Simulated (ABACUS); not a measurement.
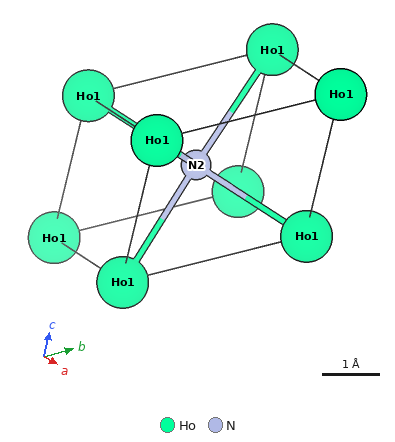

Figure 1. The input geometry (ball-and-stick view of the cell of the calculation, seen slightly off an axis; atoms are numbered from 1 in the order of the input). Near neighbours in the crystal (not all of them lie inside the picture): Ho has 6 N at 2.41 to 2.46 Å; N has 6 Ho at 2.41 to 2.46 Å.

## Tune calculation, with input and output: HoN (part 1 of 2)

The run: tune calculation of HoN (2 atoms in the cell). Method and program: Kohn-Sham DFT of a periodic cell, PBEsol, PseudoDojo NC SR 0.4.1 PBE standard, lanthanides 3+ (f in core), spin-polarised (ABACUS 3.10.1).

The structure derives from an entry of the Crystallography Open Database. It belongs to a series of runs on one base structure; here: mixing_ndim: 2.

### What the program printed
```
ABACUS v3.10.1

               Atomic-orbital Based Ab-initio Computation at UStc

 ------------------------------------------------------------------------------------

 READING GENERAL INFORMATION
                           global_out_dir = OUT.HoN/
                           global_in_card = INPUT
                               pseudo_dir = ./
                              orbital_dir = ./
                                    DSIZE = 4
                                    GSIZE = 1

 READING UNITCELL INFORMATION
                                    ntype = 2
                  lattice constant (Bohr) = 1.88973
              lattice constant (Angstrom) = 1

 READING ATOM TYPE 1
                               atom label = Ho
                      L=0, number of zeta = 3
                      L=1, number of zeta = 2
                      L=2, number of zeta = 2
                      L=3, number of zeta = 1
             number of atom for this type = 1
               magnetization of element 1 = 0

 READING ATOM TYPE 2
                               atom label = N
                      L=0, number of zeta = 2
                      L=1, number of zeta = 2
                      L=2, number of zeta = 1
             number of atom for this type = 1
               magnetization of element 2 = 0
          Autoset magnetism for this atom = 1
          Autoset magnetism for this atom = 1

                        TOTAL ATOM NUMBER = 2
DIRECT COORDINATES
    atom                   x                   y                   z     mag                  vx                  vy                  vz
taud_Ho1            0.9991050000        0.0091420000        0.9928000000  1.0000        0.0000000000        0.0000000000        0.0000000000
taud_N1            0.4972180000        0.5002300000        0.5030320000  1.0000        0.0000000000        0.0000000000        0.0000000000

                          Volume (Bohr^3) = 194.86
                             Volume (A^3) = 28.8753

 Lattice vectors: (Cartesian coordinate: in unit of a_0)
                   +0              +2.435              +2.435
               +2.435                  +0              +2.435
               +2.435              +2.435                  +0
 Reciprocal vectors: (Cartesian coordinate: in unit of 2 pi/a_0)
            -0.205339           +0.205339           +0.205339
            +0.205339           -0.205339           +0.205339
            +0.205339           +0.205339           -0.205339
 The esolver type has been set to : ksdft_lcao

                PAO radial cut off (Bohr) = 10

 Read in pseudopotential file is Ho.upf
                     pseudopotential type = NC
          exchange-correlation functional = PBE
                 nonlocal core correction = 1
                        valence electrons = 11
                                     lmax = 3
                           number of zeta = 4
                     number of projectors = 7
                           L of projector = 0
                           L of projector = 0
                           L of projector = 1
                           L of projector = 1
                           L of projector = 2
                           L of projector = 2
                           L of projector = 3
 XC functional updated to : pbesol
          exchange-correlation functional = PBESOL
                PAO radial cut off (Bohr) = 10

 Read in pseudopotential file is N.upf
                     pseudopotential type = NC
          exchange-correlation functional = PBE
                 nonlocal core correction = 1
                        valence electrons = 5
                                     lmax = 1
                           number of zeta = 2
                     number of projectors = 4
                           L of projector = 0
                           L of projector = 0
                           L of projector = 1
                           L of projector = 1
 XC functional updated to : pbesol
          exchange-correlation functional = PBESOL
     initial pseudo atomic orbital number = 14
 The readin total magnetization is 2

 SETUP THE ELECTRONS NUMBER
            electron number of element Ho = 11
      total electron number of element Ho = 11
             electron number of element N = 5
       total electron number of element N = 5
            AUTOSET number of electrons:  = 16
                           occupied bands = 8
                                   NLOCAL = 39
                                   NBANDS = 12
                                   NBANDS = 12
                                   NLOCAL = 39

 SETUP THE PLANE WAVE BASIS
 energy cutoff for charge/potential (unit:Ry) = 400
            fft grid for charge/potential = [ 45, 45, 45 ]
                        fft grid division = [ 3, 3, 3 ]
        big fft grid for charge/potential = [ 15, 15, 15 ]
                                     nbxx = 900
                                     nrxx = 24300

 SETUP PLANE WAVES FOR CHARGE/POTENTIAL
                    number of plane waves = 26301
                         number of sticks = 1159

 PARALLEL PW FOR CHARGE/POTENTIAL
     PROC   COLUMNS(POT)             PW
        1            290           6577
        2            289           6573
        3            290           6576
        4            290           6575
 --------------- sum -------------------
        4           1159          26301
                            number of |g| = 289
                                  max |g| = 36.0924
                                  min |g| = 0

----------- Double Check Mixing Parameters Begin ------------
mixing_type: broyden
mixing_beta: 0.4
mixing_gg0: 1
mixing_gg0_min: 0.1
mixing_beta_mag: 1.6
mixing_gg0_mag: 0
mixing_ndim: 2
----------- Double Check Mixing Parameters End ------------

 LATTICE VECTORS: (CARTESIAN COORDINATE: IN UNIT OF A0)
                   +0              +2.435              +2.435
               +2.435                  +0              +2.435
               +2.435              +2.435                  +0
                       right hand lattice = 1
                                   NORM_A = 3.44361
                                   NORM_B = 3.44361
                                   NORM_C = 3.44361
                           ALPHA (DEGREE) = 60
                           BETA  (DEGREE) = 60
                           GAMMA (DEGREE) = 60

 The lattice vectors have been changed (STRU_SIMPLE.cif)

(for optimal symmetric configuration:)
                             BRAVAIS TYPE = 3
                     BRAVAIS LATTICE NAME = 03. Cubic F (face-centered)
                                    ibrav = 3
                                    IBRAV = 3
                                  BRAVAIS = FACE CENTERED CUBIC
                       LATTICE CONSTANT A = 4.87
Original cell was already a primitive cell.
                        ROTATION MATRICES = 48
              PURE POINT GROUP OPERATIONS = 1
                   SPACE GROUP OPERATIONS = 1
                              POINT GROUP = C_1
               POINT GROUP IN SPACE GROUP = C_1

 SETUP K-POINTS
                                    nspin = 2
                   Input type of k points = Monkhorst-Pack(Gamma)
                                   nkstot = 343
                       right hand lattice = 1
(for reciprocal lattice: )
                             BRAVAIS TYPE = 2
                     BRAVAIS LATTICE NAME = 02. Cubic I (body-centered)
                                    ibrav = 2
                       right hand lattice = 1
(for k-lattice: )
                             BRAVAIS TYPE = 2
                     BRAVAIS LATTICE NAME = 02. Cubic I (body-centered)
                                    ibrav = 2
                       right hand lattice = 1
                        ROTATION MATRICES = 48
                               nkstot_ibz = 172
K-POINTS REDUCTION ACCORDING TO SYMMETRY
     IBZ    DIRECT_X    DIRECT_Y    DIRECT_Z  WEIGHT  ibz2bz
       1  0.00000000  0.00000000  0.00000000  0.0029       0
       2  0.14285714  0.00000000  0.00000000  0.0058       1
       3  0.28571429  0.00000000  0.00000000  0.0058       2
       4  0.42857143  0.00000000  0.00000000  0.0058       3
       5  0.00000000  0.14285714  0.00000000  0.0058       7
       6  0.14285714  0.14285714  0.00000000  0.0058       8
       7  0.28571429  0.14285714  0.00000000  0.0058       9
       8  0.42857143  0.14285714  0.00000000  0.0058      10
       9  0.42857143 -0.14285714  0.00000000  0.0058      11
      10  0.28571429 -0.14285714  0.00000000  0.0058      12
      11 -0.14285714  0.14285714  0.00000000  0.0058      13
      12  0.00000000  0.28571429  0.00000000  0.0058      14
      13  0.14285714  0.28571429  0.00000000  0.0058      15
      14  0.28571429  0.28571429  0.00000000  0.0058      16
      15  0.42857143  0.28571429  0.00000000  0.0058      17
      16  0.42857143 -0.28571429  0.00000000  0.0058      18
      17 -0.28571429  0.28571429  0.00000000  0.0058      19
      18 -0.14285714  0.28571429  0.00000000  0.0058      20
      19  0.00000000  0.42857143  0.00000000  0.0058      21
      20  0.14285714  0.42857143  0.00000000  0.0058      22
      21  0.28571429  0.42857143  0.00000000  0.0058      23
      22  0.42857143  0.42857143  0.00000000  0.0058      24
      23 -0.42857143  0.42857143  0.00000000  0.0058      25
      24 -0.28571429  0.42857143  0.00000000  0.0058      26
      25 -0.14285714  0.42857143  0.00000000  0.0058      27
      26  0.00000000  0.00000000  0.14285714  0.0058      49
      27  0.14285714  0.00000000  0.14285714  0.0058      50
      28  0.28571429  0.00000000  0.14285714  0.0058      51
      29  0.42857143  0.00000000  0.14285714  0.0058      52
      30  0.42857143  0.00000000 -0.14285714  0.0058      53
[... 142 further k points ...]

                               nkstot now = 172
[... K-POINTS DIRECT COORDINATES: 172 rows ...]

           k-point number in this process = 172
       minimum distributed K point number = 172
[... stars of the k points ...]
                             nks(nspin=2) = 344
                          nkstot(nspin=2) = 344

[... K-POINTS CARTESIAN COORDINATES: 344 rows ...]

[... K-POINTS DIRECT COORDINATES: 344 rows ...]

 SETUP PLANE WAVES FOR WAVE FUNCTIONS
     energy cutoff for wavefunc (unit:Ry) = 100
              fft grid for wave functions = [ 45, 45, 45 ]
                    number of plane waves = 4285
                         number of sticks = 349

 PARALLEL PW FOR WAVE FUNCTIONS
     PROC   COLUMNS(POT)             PW
        1             88           1073
        2             87           1070
        3             87           1072
        4             87           1070
 --------------- sum -------------------
        4            349           4285

 SET NONLOCAL PSEUDOPOTENTIAL PROJECTORS
 SET NONLOCAL PSEUDOPOTENTIAL PROJECTORS
 max number of nonlocal projetors among all species is 7

 -------------------------------------------
 SELF-CONSISTENT
 -------------------------------------------

 SETUP SEARCHING RADIUS FOR PROGRAM TO SEARCH ADJACENT ATOMS
                  longest orb rcut (Bohr) = 8
   longest nonlocal projector rcut (Bohr) = 2.54
                     search radius (Bohr) = 21.1
              searching radius is (Bohr)) = 21.1
         searching radius unit is (Bohr)) = 1.89
                         PeriodicBoundary = 1
                        Radius(unit:lat0) = 11.2
                                   glayer = [ 5, 5, 5 ]
                             glayer_minus = [ 4, 4, 4 ]

Find the coordinate range of the input atom(unit:lat0).
                                  min_tau = [ -17, -17, -17.1 ]
                                  max_tau = [ 21.9, 24.3, 21.9 ]
                                BoxNumber = [ 9, 9, 9 ]

 SETUP EXTENDED REAL SPACE GRID FOR GRID INTEGRATION
                          real space grid = [ 45, 45, 45 ]
                 big cell numbers in grid = [ 15, 15, 15 ]
             meshcell numbers in big cell = [ 3, 3, 3 ]
                        extended fft grid = [ 23, 23, 23 ]
                dimension of extened grid = [ 62, 62, 62 ]
                            UnitCellTotal = 125
              Atom number in sub-FFT-grid = 2
    Local orbitals number in sub-FFT-grid = 39
                                ParaV.nnr = 35548
                                 init_chg = atomic

 LCAO ALGORITHM --------------- ION=   1  ELEC=   1--------------------------------
          total magnetism (Bohr mag/cell) = 7.29558e-10
       absolute magnetism (Bohr mag/cell) = 0.230891
                        nelec for spin up = 8
                      nelec for spin down = 8

 Density error is 0.181656226626
----------------------------------------------------------
     Energy           Rydberg                 eV
----------------------------------------------------------
 E_KohnSham     -108.8845400044      -1481.4501681683
 E_Harris       -107.9477213942      -1468.7040970771
 E_Fermi        0.8374548391         11.3941576295
----------------------------------------------------------

 LCAO ALGORITHM --------------- ION=   1  ELEC=   2--------------------------------
          total magnetism (Bohr mag/cell) = -0.0354685
       absolute magnetism (Bohr mag/cell) = 0.0368755
                        nelec for spin up = 7.98227
                      nelec for spin down = 8.01773

 Density error is 0.0859624662906
----------------------------------------------------------
     Energy           Rydberg                 eV
----------------------------------------------------------
 E_KohnSham     -109.0312904172      -1483.4468099673
 E_Harris       -109.4304572526      -1488.8777533804
 E_Fermi        0.9295159034         12.6467126677
----------------------------------------------------------

 LCAO ALGORITHM --------------- ION=   1  ELEC=   3--------------------------------
          total magnetism (Bohr mag/cell) = 0.0016387
       absolute magnetism (Bohr mag/cell) = 0.00857802
                        nelec for spin up = 8.00082
                      nelec for spin down = 7.99918

 Density error is 0.032023919126
----------------------------------------------------------
     Energy           Rydberg                 eV
----------------------------------------------------------
 E_KohnSham     -109.0371759549      -1483.5268868159
 E_Harris       -109.0816212053      -1484.1315954697
 E_Fermi        0.9057061062         12.3227637579
----------------------------------------------------------

 LCAO ALGORITHM --------------- ION=   1  ELEC=   4--------------------------------
          total magnetism (Bohr mag/cell) = -0.00351109
       absolute magnetism (Bohr mag/cell) = 0.00351276
                        nelec for spin up = 7.99824
                      nelec for spin down = 8.00176

 Density error is 0.0204368461209
----------------------------------------------------------
     Energy           Rydberg                 eV
----------------------------------------------------------
 E_KohnSham     -109.0367886544      -1483.5216173216
 E_Harris       -109.0557071747      -1483.7790169952
 E_Fermi        0.9064716709         12.3331797999
----------------------------------------------------------

 LCAO ALGORITHM --------------- ION=   1  ELEC=   5--------------------------------
          total magnetism (Bohr mag/cell) = -0.000950156
       absolute magnetism (Bohr mag/cell) = 0.00297215
                        nelec for spin up = 7.99952
                      nelec for spin down = 8.00048

 Density error is 0.00515990667255
----------------------------------------------------------
     Energy           Rydberg                 eV
----------------------------------------------------------
 E_KohnSham     -109.0367812849      -1483.5215170548
 E_Harris       -109.0461766160      -1483.6493470923
 E_Fermi        0.9082650651         12.3575801794
```

Timing: the ABACUS run behind this (2 atoms in its input) took 40 s (wall time) on 4 MPI ranks of Intel Xeon 6975P-C (Granite Rapids). The command was `OMP_NUM_THREADS=1 mpirun -np 4 abacus > log`. The host was shared, so the time is rough.
